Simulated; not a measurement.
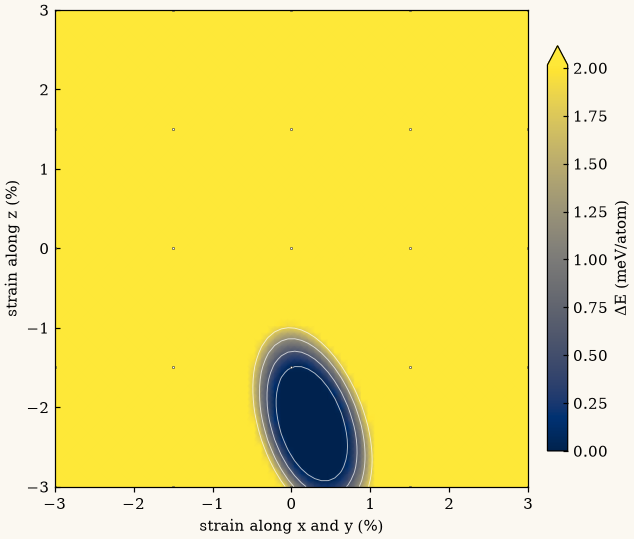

Mo (P6/mmm, No. 191; 1 atom in the cell). 
- The cell is strained homogeneously, by one strain along x and y and another along z, with fractional coordinates fixed (x along [1 0 0], z along [0 0 1] of the conventional cell).
- Coordinates scanned: (1) strain along x and y; (2) strain along z.
- The grid has 5 × 5 points.
- Points are written as (first, second).
- Energies are in meV/atom, from the lowest grid point.
- The reference cell is the one listed in the database, not relaxed at this level.
- Level of theory: DFT PBEsol, scalar-relativistic, plane waves, PAW. Settings: cutoff 420 eV, k-mesh 18×18×18, gaussian smearing 0.15 eV, no spin polarisation.

The picture shows a smooth colour map with a few white contour lines, dots at the grid points, one colour for all values above the top of the scale. Between grid points the surface is interpolated.

### Estimate the clamped-ion elastic constants that this map fixes.

With the cell volume of 16.6 Å³, the curvatures of the interpolated surface at its minimum give C₁₁ + C₂₂ + 2C₁₂ ≈ 1100 GPa, C₃₃ ≈ 440 GPa and C₁₃ + C₂₃ ≈ 260 GPa (clamped ions, Cartesian axes of the cell). A stretch of 1 % along z with free sides (kept equal in x and y) would change the in-plane lengths by about −0.24 %.
